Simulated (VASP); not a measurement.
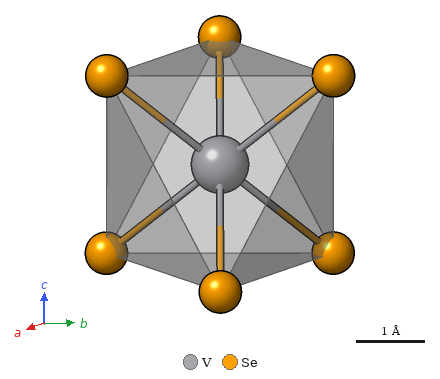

Coordination of V in VSe₂ (P-3m1). Continuous shape measures are computed against ideal polyhedra (0 is ideal; above about 3 the distortion is strong). Origin: an entry of the Crystallography Open Database, as set up for an electronic-structure calculation.

Q: What geometry does the central atom have?

A: VSe6: a slightly distorted octahedron (coordination number 6, S = 0.29; next best trigonal prism, S = 15.4).

Q: Does the central atom sit at the centroid of its ligands?

A: Yes, to within 0.01 Å; the site symmetry is -3m.

Q: How long are the bonds?

A: 6 × V–Se 2.47 Å. The next neighbour, not counted, lies at 3.36 Å.

Cost: the PBE single point behind this (3 atoms in its input) took 98 s (wall time) on one MPI rank of AMD EPYC 9R45 (Zen 5). Command: `mpirun -np 1 vasp_std > vasp.out`. The host was shared with other jobs.
